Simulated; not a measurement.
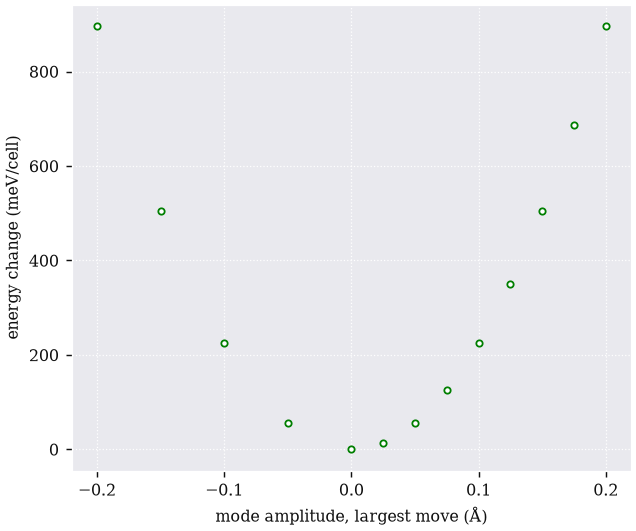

The figure shows the energy change against mode amplitude for C, space group P6_3/mmc (No. 194).

Starting cell:
```xyz
8
Lattice="2.5180 0.0000 0.0000 -1.2590 2.1807 0.0000 0.0000 0.0000 8.3046" Properties=species:S:1:pos:R:3 pbc="T T T"
C     0.0000    0.0000    0.7721
C     0.0000    0.0000    4.9244
C     0.0000    0.0000    3.3802
C     0.0000    0.0000    7.5325
C     0.0000    1.4538    1.2916
C     1.2590    0.7269    5.4439
C     0.0000    1.4538    2.8607
C     1.2590    0.7269    7.0130
```

Displacement pattern for amplitude 1 (x, y, z for each atom, in the order of the cell):
| atom | x | y | z |
| --- | --- | --- | --- |
| C1 | −0.71 | −0.71 | 0.00 |
| C2 | 0.71 | 0.71 | 0.00 |
| C3 | 0.71 | 0.71 | 0.00 |
| C4 | −0.71 | −0.71 | 0.00 |
| C5 | −0.58 | −0.58 | 0.00 |
| C6 | 0.58 | 0.58 | 0.00 |
| C7 | 0.58 | 0.58 | 0.00 |
| C8 | −0.58 | −0.58 | 0.00 |

How it was computed, with an electronic-structure code: a normal mode of the cell frozen into a crystal at growing amplitude, by plane-wave density functional theory with PAW datasets, free energies less that of the undisturbed cell, pressure positive in compression; scalar-relativistic. Level: PBE, no spin polarisation.

wave cutoff 420 eV; k mesh 12×12×4; occupations Gaussian; smearing width 0.05 eV; k shift (0, 0, 0) (mesh steps); start relaxed.

The points at mode amplitude −0.15, −0.05, 0.1 and 0.2 follow from computed ones by symmetry.

From this curve and the settings, what does the calculation give for the force along the mode, pressure and gap on the k mesh at the same points?

The force along the mode falls from 9.0 eV/Å at mode amplitude −0.200 Å to −9.0 eV/Å at 0.200 Å, and changes sign near 0.000 Å. The pressure goes from 0.512 GPa at mode amplitude −0.200 Å to 0.512 GPa at 0.200 Å, not monotonically, with a low of 0.008 GPa at 0.000 Å. The gap on the k mesh stays open and runs from 4.211 eV at mode amplitude −0.200 Å to 4.211 eV at 0.200 Å, with its largest value, 4.542 eV, at 0.000 Å.

```json
{"mode amplitude, largest move (Å)": "-0.200", "force along the mode (eV/Å)": "9.0", "pressure (GPa)": "0.512", "gap on the k mesh (eV)": "4.211"}
{"mode amplitude, largest move (Å)": "-0.150", "force along the mode (eV/Å)": "6.7", "pressure (GPa)": "0.237", "gap on the k mesh (eV)": "4.457"}
{"mode amplitude, largest move (Å)": "-0.100", "force along the mode (eV/Å)": "4.5", "pressure (GPa)": "0.091", "gap on the k mesh (eV)": "4.520"}
{"mode amplitude, largest move (Å)": "-0.050", "force along the mode (eV/Å)": "2.2", "pressure (GPa)": "0.026", "gap on the k mesh (eV)": "4.537"}
{"mode amplitude, largest move (Å)": "0.000", "force along the mode (eV/Å)": "0.0", "pressure (GPa)": "0.008", "gap on the k mesh (eV)": "4.542"}
{"mode amplitude, largest move (Å)": "0.025", "force along the mode (eV/Å)": "-1.1", "pressure (GPa)": "0.012", "gap on the k mesh (eV)": "4.541"}
{"mode amplitude, largest move (Å)": "0.050", "force along the mode (eV/Å)": "-2.2", "pressure (GPa)": "0.026", "gap on the k mesh (eV)": "4.537"}
{"mode amplitude, largest move (Å)": "0.075", "force along the mode (eV/Å)": "-3.4", "pressure (GPa)": "0.051", "gap on the k mesh (eV)": "4.531"}
{"mode amplitude, largest move (Å)": "0.100", "force along the mode (eV/Å)": "-4.5", "pressure (GPa)": "0.091", "gap on the k mesh (eV)": "4.520"}
{"mode amplitude, largest move (Å)": "0.125", "force along the mode (eV/Å)": "-5.6", "pressure (GPa)": "0.151", "gap on the k mesh (eV)": "4.502"}
{"mode amplitude, largest move (Å)": "0.150", "force along the mode (eV/Å)": "-6.7", "pressure (GPa)": "0.237", "gap on the k mesh (eV)": "4.457"}
{"mode amplitude, largest move (Å)": "0.175", "force along the mode (eV/Å)": "-7.8", "pressure (GPa)": "0.355", "gap on the k mesh (eV)": "4.345"}
{"mode amplitude, largest move (Å)": "0.200", "force along the mode (eV/Å)": "-9.0", "pressure (GPa)": "0.512", "gap on the k mesh (eV)": "4.211"}
```

Run times: 9 of the runs behind this (PBE single point; inputs of 8 atoms) took 5 to 30 s of wall time each (median 25 s), on 2 threads of Intel Xeon at 2.5 GHz (Skylake/Cascade Lake). Launch command: `dft run input.yaml --threads 2 --pin off --max-ram 5120MiB --backend cpu --events-out ev --progress --plain --runs-dir out`. The hosts were shared, so the times are rough. The program was a development build.
